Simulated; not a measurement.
# Mending a single-point calculation on PbS

System: PbS (4 atoms in the cell).
Method of the first run: DFT, PBE, dispersion d3bj, plane waves, PAW.

The structure derives from a Materials Project entry. Text and figures count atoms from 1; the logs count them from 0 in places.

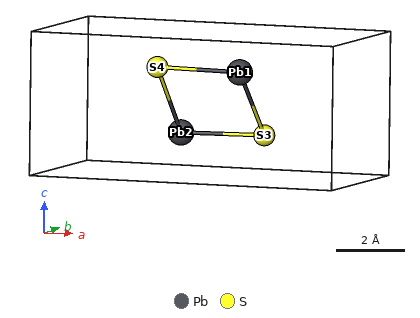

Figure 1. The input geometry (ball-and-stick view of the cell of the calculation, with the vacuum cut short, seen slightly off an axis; atoms are numbered from 1 in the order of the input). Near neighbours in the crystal (not all of them lie inside the picture): Pb has 5 S at 2.69 to 3.15 Å; S has 5 Pb at 2.69 to 3.15 Å.

## The input, the first run
```yaml
crystal:
  lattice:
    - [11.29827708, 0.0, 0.0]
    - [0.0, 3.00437503, 3.0963662137]
    - [0.0, -3.00437503, 3.0963662137]
  atoms:
    - { symbol: Pb, position: [0.6245814, 0.25663803, 0.75663803] }
    - { symbol: Pb, position: [0.3754186, 0.75663803, 0.25663803] }
    - { symbol: S, position: [0.61367525, 0.76436197, 0.26436197] }
    - { symbol: S, position: [0.38632475, 0.26436197, 0.76436197] }
basis:
  ecutwfc: 420
kpoints:
  mp_grid: { grid: [4, 6, 6] }
hamiltonian:
  xc: pbe
  dispersion: d3bj
scf:
  occupations: { method: gaussian, width: 0.05 }
  max_iter: 80
output:
  forces: true
  eigenvalues: true
  stress: true
ecutwfc: 0.3
```

Launched with:
```bash
dft run input.yaml --threads 1 --pin off --max-ram 1228MiB --backend cpu --events-out ev --progress --plain --runs-dir out
```

Hardware: 1 CPU thread, shared host.

## Output (the first run)
```
Error: YAML parse error: error: line 25 column 1: unknown field `ecutwfc`, expected one of crystal, accuracy, basis, kpoints, hamiltonian, magnetization, projection, total_charge, correlation, batch, efield, external_charges, scf, relax, neb, saddle, md, ramp, phonons, dielectric, real_time, elastic, magnetic_configurations, gw, evaluate, workflow, output, checkpoint, execution
  --> <input>:25:1
   |
23 |   eigenvalues: true
24 |   stress: true
25 | ecutwfc: 0.3
   | ^ unknown field `ecutwfc`, expected one of crystal, accuracy, basis, kpoints, hamiltonian, magnetization, projection, total_charge, correlation, batch, efield, external_charges, scf, relax, neb, saddle, md, ramp, phonons, dielectric, real_time, elastic, magnetic_configurations, gw, evaluate, workflow, output, checkpoint, execution
```

Q: What went wrong, and how is the input to be mended?

A: A setting was made wrong on purpose: a key of the basis section typed at the top level (`ecutwfc`). The program refused the input: “YAML parse error: error: line 25 column 1: unknown field `ecutwfc`, expected one of crystal, accuracy, basis, kpoints, hamiltonian, magnetization, projection, total_charge, correlation, batch, efield, external_charges, scf, relax, neb, saddle, md, ramp, phonons, dielectric, real_time, elastic, magnetic_configurations, …”

A run of the same system that converges differs from this input as follows (lines with − go, lines with + come):
```diff
-  max_iter: 80
-ecutwfc: 0.3
```

## Output, shortened to warnings, some set-up lines, iterations and results (the second run)
```
Basis set: ecut = 420 eV, 4109 PW (Γ), exchange–correlation on 160×60×60 points (8 copies of the dense FFT grid, shifted against one another)
Symmetry: 4 space group operations
k-points: 39 of 144 (time reversal used)
Initial density: superposition of atomic densities (neutral atoms: chi_scale 0, normalization atom), corrected by the library's trained network
[...]
SCF iter   1: F=—  HF=-25619.775810 eV  |F-HF|=—  |Δ(HF+E_count)|=         —  Δρ=1.15e-3  dr2=1.33e-2  ethr=1.77e-3  ⟨swp⟩=6.9  Hψ=4728  notcnv=0
SCF iter   2: F=—  HF=-25619.772814 eV  |F-HF|=—  |Δ(HF+E_count)|=   3.00e-3  Δρ=5.84e-4  dr2=2.02e-3  ethr=3.32e-5  ⟨swp⟩=2.4  Hψ=1867  notcnv=0
SCF iter   3: F=—  HF=-25619.772568 eV  |F-HF|=—  |Δ(HF+E_count)|=   2.46e-4  Δρ=1.91e-4  dr2=3.02e-4  ethr=5.04e-6  ⟨swp⟩=2.4  Hψ=1283  notcnv=0
SCF iter   4: F=—  HF=-25619.772575 eV  |F-HF|=—  |Δ(HF+E_count)|=   7.09e-6  Δρ=6.68e-5  dr2=9.09e-6  ethr=7.56e-7  ⟨swp⟩=2.0  Hψ=1228  notcnv=0
SCF iter   5: F=—  HF=-25619.772743 eV  |F-HF|=—  |Δ(HF+E_count)|=   1.68e-4  Δρ=1.89e-5  dr2=1.02e-6  ethr=2.27e-8  ⟨swp⟩=2.2  Hψ=1700  notcnv=0
SCF iter   6: F=-25619.772743 eV  HF=-25619.772743 eV  |F-HF|=2.93e-8  |Δ(HF+E_count)|=   1.36e-7  Δρ=4.03e-6  dr2=3.85e-8  ethr=2.50e-10  ⟨swp⟩=5.5  Hψ=5041  notcnv=0
SCF 1 converged in 6 iterations: F = -25619.772743 eV  dr2 = 3.85e-8
SCF converged after 6 iterations
Free energy (F): -25619.772743 eV
Harris-Foulkes:  -25619.772743 eV  (|F-HF|=2.93e-8)
Internal energy: -25619.772743 eV  (E = F + TS)
E sigma→0 (E₀):  -25619.772743 eV
Fermi energy:    2.300981 eV
--- Per-component energies (eV) ---
  E_band       = -358.639864
  E_kinetic    = 784.551048
  E_local      = -6973.233808  (includes V_loc(G=0)·N_el)
  E_nonlocal   = 756.954016
  E_hartree    = 3092.121812
  E_xc         = -634.694075
  E_vxc        = -437.827635  (∫ρ·V_xc dr)
  E_paw        = -22008.281781  (= ΣΔE_a)
  E_vpaw       = -673.324954  (= ΣTr[D̂ρ^β])
  E_aug_tail   = 0.000100  (compensation charges beyond the density's cutoff)
  E_ewald      = -636.291151
  E_disp       = -0.898903  (pairwise vdW)
  E_smearing   = -0.000000  (= −TS)
  E_closure    = 0.000000  (closes the sum)
  Σ components = -25619.772743   (vs F -25619.772743, Δ=0.00e0)
--- Forces (eV/Å), atoms counted from 1 ---
  atom   1  Pb    -0.07048620     0.00000000    -0.01985906
  atom   2  Pb     0.07048620     0.00000000    -0.01985906
  atom   3  S     -0.08673992    -0.00000000     0.01985685
  atom   4  S      0.08673992    -0.00000000     0.01985685
  max |Σ_I F_I| component: 4.43e-6 eV/Å
--- Stress (GPa, compression-positive) ---
       -0.407741      -0.000000      -0.000000
       -0.000000      -0.282498      -0.000000
       -0.000000      -0.000000      -1.617196
  P = ⅓ Tr σ = -0.7691 GPa (-7.691 kbar)
```

## The two runs side by side

| quantity | the first run | the second run |
| --- | --- | --- |
| outcome | refused | converged |
| free energy per atom (eV) | – | −6404.9432 |
| gap on the mesh (eV) | – | 2.06 |
| pressure (GPa) | – | −0.77 |
| volume per atom (Å³) | – | 52.55 |
| largest force (eV/Å) | – | 0.089 |
| SCF iterations | – | 6 |
| irreducible k-points | – | 39 |
| plane waves at Γ | – | 4109 |

Notes on the second run: Spin–orbit coupling is left out, which matters for Pb.
